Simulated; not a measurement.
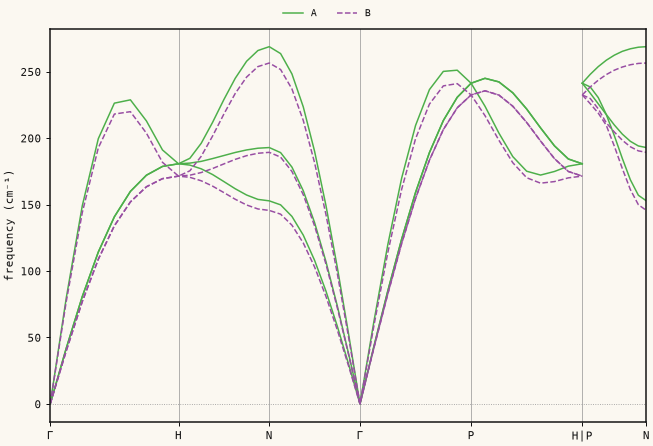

The figure compares two calculations of the phonon dispersion along Γ–H–N–Γ–P–H|P–N. The first is for Mo, space group Im-3m (No. 229).

Starting cell:
```
CELL_PARAMETERS angstrom
-1.58071 1.58071 1.58071
1.58071 -1.58071 1.58071
1.58071 1.58071 -1.58071
ATOMIC_POSITIONS crystal
Mo 0.00000 0.00000 0.00000
```

Calculation: harmonic phonon frequencies at points of high symmetry, interpolated from the force constants of a q mesh with the long-range term in polar insulators, imaginary frequencies are negative; plane waves with PAW datasets, Γ-centred k mesh. Level: PBE, no spin polarisation.

```csv
setting,value
wave cutoff,420 eV
k mesh,20×20×20
occupations,Fermi–Dirac
smearing width,0.15 eV
pressure,0 GPa
phonon method,linear response
q mesh,2×2×2
```

In the second, the cell is compressed by 2.0 % in volume, to 15.48 Å³/atom.

Which of A and B is the second calculation, and what did the change do?

A. The highest frequency on the path rises from 256.5 to 268.8 cm⁻¹ (+4.8 %) and the lowest frequency at P rises from 232.5 to 241.3 cm⁻¹ (+3.8 %). The shift of the highest frequency on the path amounts to a Grüneisen parameter of 2.32.

For 15.80 Å³/atom, limits of the calculation: levels loosely converged; metal sensitive to the k mesh.

For 15.48 Å³/atom, limits of the calculation: metal sensitive to the k mesh.

Timing: of two timed runs behind this (PBE phonon), the shorter took 54 s of wall time and the longer 55 s, on one thread of Intel Xeon Platinum 8488C (Sapphire Rapids). Launch command: `dft run input.yaml --threads 1 --pin off --max-ram 3072MiB --backend cpu --events-out ev --progress --plain --runs-dir out`. The hosts were shared, and the program was a development build.
